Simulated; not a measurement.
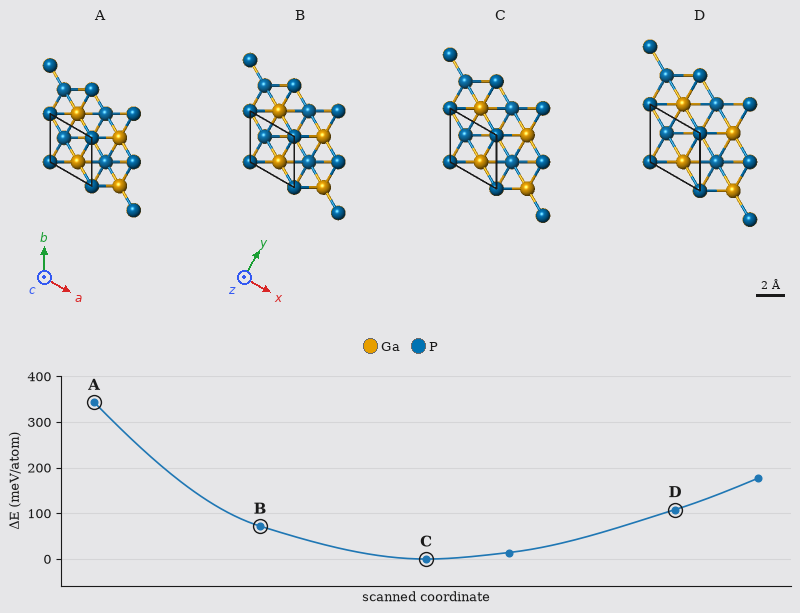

Frames of a one-coordinate scan of solid GaP (R-3m). x, y and z are the Cartesian axes of the input. The picture is a ball-and-stick view of the conventional cell (3 times the calculation's cell), repeated 2 × 2 × 1 with one cell outlined, seen along the c axis. Lengths and directions refer to the drawn axes.

Computed with DFT PBE, scalar-relativistic, plane waves, PAW. Set-up: plane-wave cutoff 420 eV; k-point mesh 9 × 9 × 9; occupations gaussian; smearing width 0.05 eV; no spin polarisation. Energies (free energies at the smearing named) are counted from the cell as listed in its source, which wasn't relaxed.

### Which coordinate changes from frame to frame?

The cell is strained equally along x and y, with the atoms kept at their fractional coordinates. In the frames the strain is −0.10 (A), −0.05 (B), 0.00 (C), 0.075 (D). The lowest computed point lies at the strain 0.00 (0 meV/atom). The end points stand at 343 meV/atom (−0.10) and 177 meV/atom (0.10). The distortion keeps the space group R-3m. At the strain −0.10 the cell of the drawing goes a 3.886 → 3.497 Å, b 3.886 → 3.497 Å. The band gap on the mesh, 0.94 eV in the reference, closes at 0.10.

Timing: 6 of the runs behind this (PBE single point; inputs of 4 atoms) took 5.4 to 9.7 s of wall time each (median 6.8 s), on one thread (processor not recorded). The program was a development build.
